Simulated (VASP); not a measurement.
# BN: 7 runs along one coordinate

System: BN (P4₂/mnm, 8 atoms in the cell).
Method: Kohn-Sham DFT of a periodic cell, PBE, VASP PAW PBE potentials, recommended, no spin polarisation (VASP 6.6.1).

The 7 runs differ only in the geometry, by an even scaling of the cell at fixed fractional positions. The structure derives from a Materials Project entry.

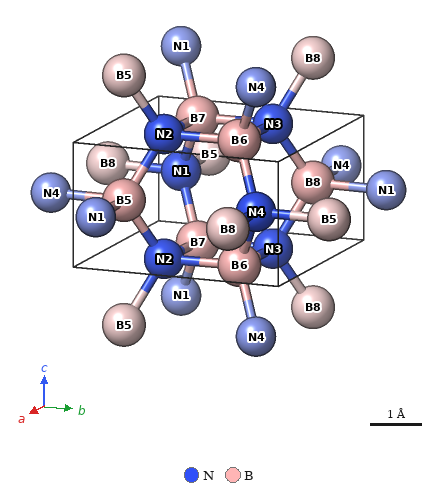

Figure 1. The structure of run 4 (ball-and-stick view of the cell of the calculation, seen slightly off an axis; neighbours outside the cell are drawn fainter; atoms are numbered from 1 in the order of the input).

## INCAR of run 4
```
SYSTEM = BN
  PREC = Accurate
  ENCUT = 520
  EDIFF = 1E-7
  ISMEAR = -1
  SIGMA = 0.05
  LREAL = .FALSE.
  LASPH = .TRUE.
  NELM = 60
  ALGO = Normal
  ISIF = 2
  LWAVE = .FALSE.
  LCHARG = .FALSE.
  GGA = PE
  NBANDS = 26
```

## KPOINTS of run 4
```
Automatic mesh
0
G
  6 6 10
  0 0 0
```

## POSCAR of run 4
```
BN
1.0
    4.4242230000      0.0000000000      0.0000000000
    0.0000000000      4.4242230000      0.0000000000
    0.0000000000      0.0000000000      2.5503560000
N B
4 4
Direct
    0.1873990000      0.1873990000      0.5000000000
    0.6873990000      0.3126010000      0.0000000000
    0.3126010000      0.6873990000      0.0000000000
    0.8126010000      0.8126010000      0.5000000000
    0.8257170000      0.1742830000      0.5000000000
    0.6742830000      0.6742830000      0.0000000000
    0.3257170000      0.3257170000      0.0000000000
    0.1742830000      0.8257170000      0.5000000000
```

Command:
```bash
cat potpaw_PBE.64/N/POTCAR potpaw_PBE.64/B/POTCAR > POTCAR
mpirun -np 1 vasp_std > vasp.out
```

Run 5 has the same physical settings and fractional positions; its lattice vectors (Å) are:
```
   4.453523    0.000000    0.000000
   0.000000    4.453523    0.000000
   0.000000    0.000000    2.567246
```

## Results, with one run withheld

```csv
run,volume per atom (Å³),"free energy per atom, from the lowest run given (meV)",pressure (GPa),gap on the mesh (eV)
1,5.866,27.75,24.43,4.76
2,5.990,12.04,15.49,4.78
3,6.115,3.00,7.35,4.79
4,6.240,0.00,−0.06,4.81
5,6.365,?,?,?
6,6.490,10.05,−12.95,4.83
7,6.614,22.16,−18.54,4.84
```

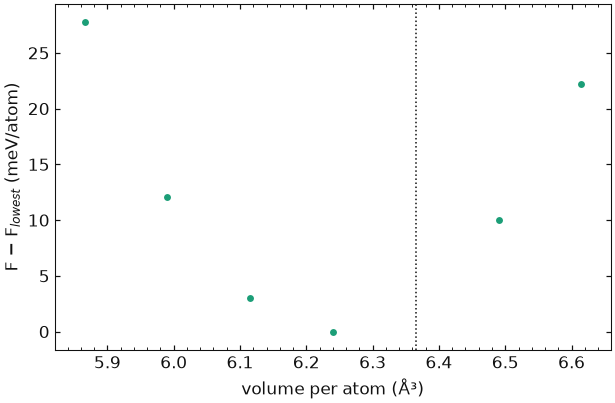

Figure 2. Free energy per atom of the runs given; the dotted line marks run 5.

Estimate the energy of run 5 from the others.

A cubic polynomial in V^(−2/3) (the Birch–Murnaghan form), fitted to the 6 runs given, misses them by at most 0.04 meV per atom. With x = V^(−2/3) − 0.29599 Å⁻², it reads F = 0.17054 + 377.4 x + 1.7798e+05 x² − 85521 x³ (meV per atom). At run 5 it gives 2.51 meV per atom, and the run itself gives 2.52. The slope of the fit gives a pressure −dF/dV of −6.58 GPa there, and the run prints −6.81 GPa. The two needn't agree exactly: the fit is approximate, and the printed stress carries an error of its own. The fit has its minimum at 6.243 Å³ per atom, where V d²F/dV² gives 354 GPa. Cell shape and fractional positions are held, so this is the stiffness under even scaling; the relaxed bulk modulus wasn't computed. The gap on the mesh goes, without turning, from 4.76 eV in run 1 to 4.84 eV in run 7; run 5 has 4.82 eV. These are gaps of this functional on this mesh, which can miss the band edges; they aren't the measured gap.

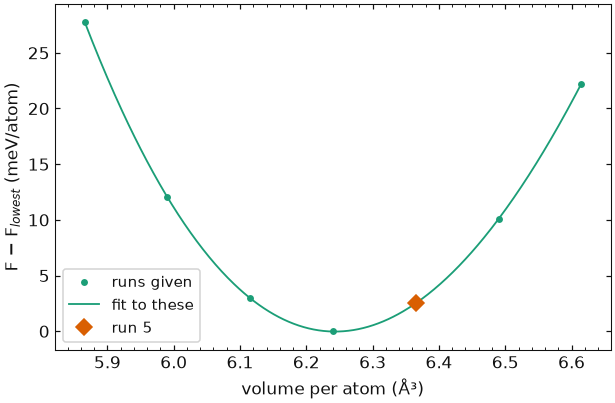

Figure 3. The fit and the withheld run.

## OSZICAR and lines of OUTCAR (run 5)
```
N       E                     dE             d eps       ncg     rms          rms(c)
DAV:   1     0.109767991046E+03    0.10977E+03   -0.16772E+04  3120   0.120E+03
DAV:   2    -0.661952936311E+02   -0.17596E+03   -0.16568E+03  4150   0.277E+02
DAV:   3    -0.729554088433E+02   -0.67601E+01   -0.67208E+01  4260   0.507E+01
DAV:   4    -0.730036843375E+02   -0.48275E-01   -0.48227E-01  3864   0.459E+00
DAV:   5    -0.730042702034E+02   -0.58587E-03   -0.58557E-03  4212   0.483E-01    0.133E+01
DAV:   6    -0.692781369508E+02    0.37261E+01   -0.90921E+00  3926   0.173E+01    0.614E+00
DAV:   7    -0.690277792330E+02    0.25036E+00   -0.60402E-01  3880   0.470E+00    0.384E+00
DAV:   8    -0.689718880831E+02    0.55891E-01   -0.15546E-01  3504   0.241E+00    0.389E-01
DAV:   9    -0.689686046536E+02    0.32834E-02   -0.84082E-03  3876   0.644E-01    0.177E-01
DAV:  10    -0.689693050044E+02   -0.70035E-03   -0.12990E-03  3702   0.225E-01    0.468E-02
DAV:  11    -0.689693288368E+02   -0.23832E-04   -0.21010E-04  3960   0.899E-02    0.208E-02
DAV:  12    -0.689693301216E+02   -0.12849E-05   -0.24386E-05  4012   0.341E-02    0.489E-03
DAV:  13    -0.689693308630E+02   -0.74135E-06   -0.10441E-06  3772   0.738E-03    0.164E-03
DAV:  14    -0.689693308957E+02   -0.32752E-07   -0.65016E-08  2718   0.181E-03
   1 F= -.68969331E+02 E0= -.68969331E+02  d E =-.740707E-10
[... from OUTCAR:]
  free energy    TOTEN  =       -68.96933090 eV
  energy without entropy =      -68.96933090  energy(sigma->0) =      -68.96933090
 E-fermi :   7.5270     XC(G=0): -12.3481     alpha+bet :-15.5445
  free  energy   TOTEN  =       -68.9693308957 eV
  energy  without entropy=      -68.9693308957  energy(sigma->0) =      -68.96933090
```

Wall-clock times with 8 atoms in the input: PBE equation of state (6 runs), 36 to 47 s each; PBE single point, 46 s. They ran on one MPI rank of AMD EPYC 9R45 (Zen 5). Each time covers all that its run computed. The hosts were shared with other jobs, which can slow a run.
